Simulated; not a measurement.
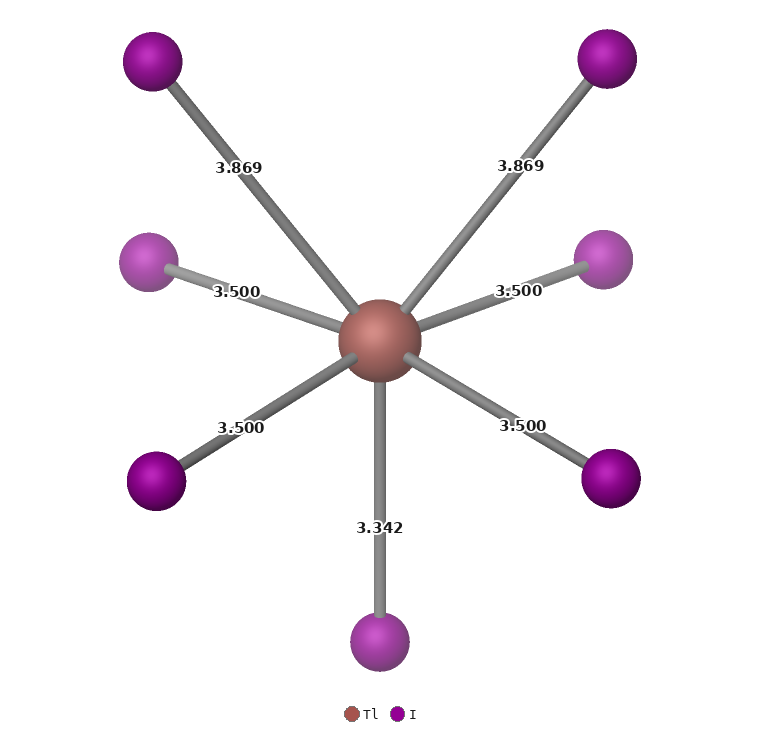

The surroundings of site Tl1 (at 0.500, 0.892, 0.750) in TlI (Cmcm, No. 63), with bond lengths in Å.

The cell is taken from a calculation's input that goes back to an entry of the Crystallography Open Database (an earlier step may have relaxed or displaced it).

```
CELL_PARAMETERS angstrom
4.58200 0.00000 0.00000
0.00000 12.92000 0.00000
0.00000 0.00000 5.25100
ATOMIC_POSITIONS crystal
Tl 0.50000 0.89200 0.75000
Tl 0.00000 0.60800 0.25000
I 0.50000 0.63330 0.75000
I 0.00000 0.86670 0.25000
Tl 0.00000 0.39200 0.75000
Tl 0.50000 0.10800 0.25000
I 0.00000 0.13330 0.75000
I 0.50000 0.36670 0.25000
```

Bond valence s = exp((R0 − d)/b), R0 fitted to published crystal structures with b = 0.37 Å; R0 in Å: Tl+–I 2.827.

Q: Calculate the bond-valence sum of Tl1 from the bonds drawn.

A: 1 × 0.249 + 4 × 0.162 + 2 × 0.060 = 1.02 v.u., against a formal valence of 1: a close match.

Q: And over the whole structure?

A:
```json
{"site": "Tl1", "x, y, z": "0.500, 0.892, 0.750", "formal valence": "+1", "bond-valence sum": "1.02", "difference": "0.02"}
{"site": "I1", "x, y, z": "0.500, 0.633, 0.750", "formal valence": "−1", "bond-valence sum": "1.02", "difference": "0.02"}
```

These sums include all anions within 5 Å. The global instability index (root mean square of the differences over all atoms) is 0.02 v.u.: little strain. The cell was not relaxed for this table, and a volume that is off by a few per cent shifts all sums together.

Timing: the PBE+D3(BJ) single point behind this (16 atoms in its input) took 3.9 s of wall time on 4 threads (processor not recorded). Launch command: `dft run input.yaml --threads 4 --pin off --max-ram 5120MiB --backend cpu --events-out ev --progress --plain --runs-dir out`. The program was a development build.
